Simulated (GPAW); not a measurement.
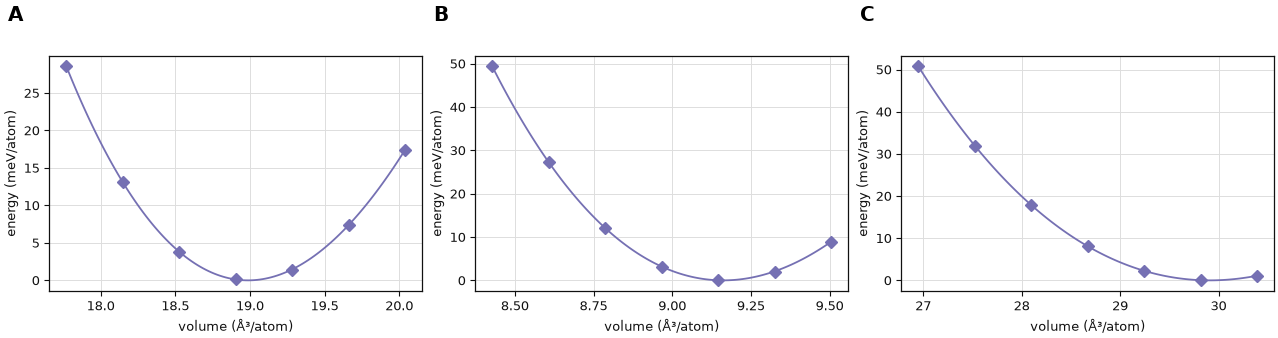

Each panel shows the energy against volume for one of these solids: BN, P6_3/mmc (No. 194); PbSe, Fm-3m (No. 225); TiP, P6_3/mmc (No. 194).

Calculation (GPAW 26.7.0): PAW DFT in plane waves, on a grid or in atomic orbitals, no spin polarisation; energies at scaled volumes of the given cell, shape and fractions fixed, counted from the fit's minimum, third-order Birch-Murnaghan fit. Level: PBE.

Question: Which panel belongs to which solid?

Answer: A is TiP (energy from 0.13 meV/atom to 28.55 meV/atom, V0 18.99 Å³/atom, B0 105 GPa); B is BN (energy from 0.03 meV/atom to 49.37 meV/atom, V0 9.162 Å³/atom, B0 236 GPa); C is PbSe (energy from 0.06 meV/atom to 50.74 meV/atom, V0 29.91 Å³/atom, B0 47.2 GPa).

For BN, limits of the calculation: the atomic fractions, and in a volume scan the shape, are frozen while scaling, which makes layered, chain and framework solids too stiff.

For PbSe, limits of the calculation: spin-orbit coupling left out, heavy elements.

For TiP, limits of the calculation: the atomic fractions, and in a volume scan the shape, are frozen while scaling, which makes layered, chain and framework solids too stiff.

Cost: 3 timed runs behind this (PBE equation of state; inputs of 2 to 4 atoms) needed 75 s to 5.7 min of wall time each, on one thread of Arm Neoverse V1 or Arm Neoverse V2. The hosts were shared, so the times are rough.
